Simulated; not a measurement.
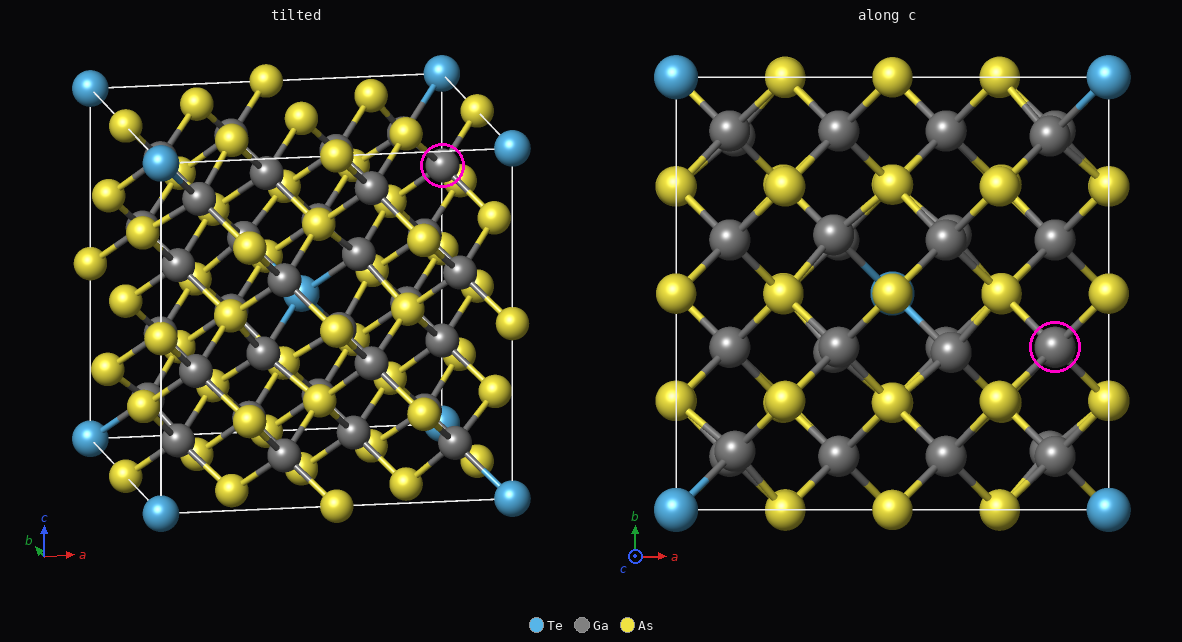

Crystal structure, ball-and-stick style, seen slightly off an axis and along the c axis. The edges of the drawn cell (a repeat of the simulation cell) are marked.

Lattice parameters: a = 11.316 Å, b = 11.316 Å, c = 11.316 Å, α = 90.00°, β = 90.00°, γ = 90.00°.

Treated as bonds: As–Ga up to 3.06 Å, Ga–Te up to 3.36 Å (cut-off distances).

The composition is Ga16TeAs15.

> Which atoms are bonded to Te?

Each Te has four Ga in a tetrahedral arrangement at about 2.7 Å.

> Give the element and the coordination of the marked atom.

It is a gallium atom, bonded to four As in a tetrahedral arrangement at about 2.4 Å.

> What lies around As?

Four Ga in a tetrahedral arrangement at about 2.4 Å.

> What extended units do the bonds make?

The bonds build a three-dimensional framework.

Starting structure: a structure listed in the Materials Project, repeated into a supercell with a point defect put in. The atoms were relaxed in a fixed cell with DFT PBEsol, scalar-relativistic, plane waves, PAW.

Cost: the PBEsol relaxation behind this (32 atoms in its input) took 8.7 min on 4 threads of Arm Neoverse V2, with a peak memory of 4.8 GiB. The command was `dft run input.yaml --threads 4 --pin off --max-ram 8192MiB --backend cpu --events-out ev --progress --plain --runs-dir out`. The host was shared with other jobs. The program was a development build.
